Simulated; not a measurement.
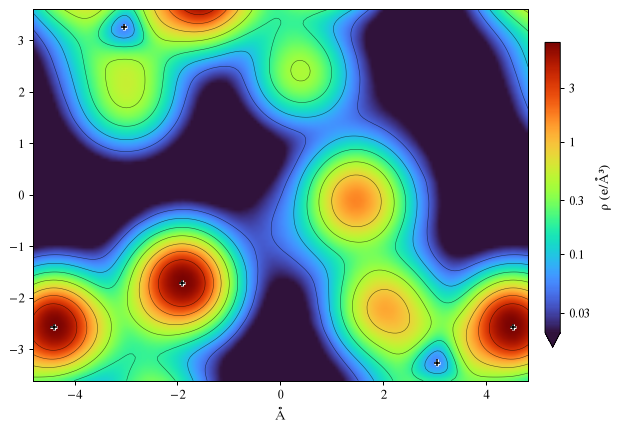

The valence electron density on a plane through atoms (crosses mark nuclei in the plane).

Theory: DFT PBE, scalar-relativistic, plane waves, PAW.

Candidates:
A. Si7PO16 (cell with a defect), a = 7.11 Å, b = 7.11 Å, c = 7.37 Å, α = 90.00°, β = 90.00°, γ = 90.00°. Spin-polarised.
B. SiO2, a = 5.03 Å, b = 5.03 Å, c = 7.37 Å, α = 90.00°, β = 90.00°, γ = 90.00°. Space group I-42d; a cell that goes back to a database of computed crystals (as listed there, or changed since), not necessarily the ambient phase.

**Which candidate gave the map?**

Candidate B: SiO2 on the (111) plane of the conventional cell, which holds Si and O. Si–O (1.63 Å): ρ is about 1.2 e/Å³ halfway.

Wall-clock times: PBE cell relaxation (6 atoms), 6.4 s; PBE relaxation (24 atoms), 15 s. They ran on 8 threads of Arm Neoverse V2. Each time covers all that its run computed. The hosts were shared, so the times are rough. The program was a development build.
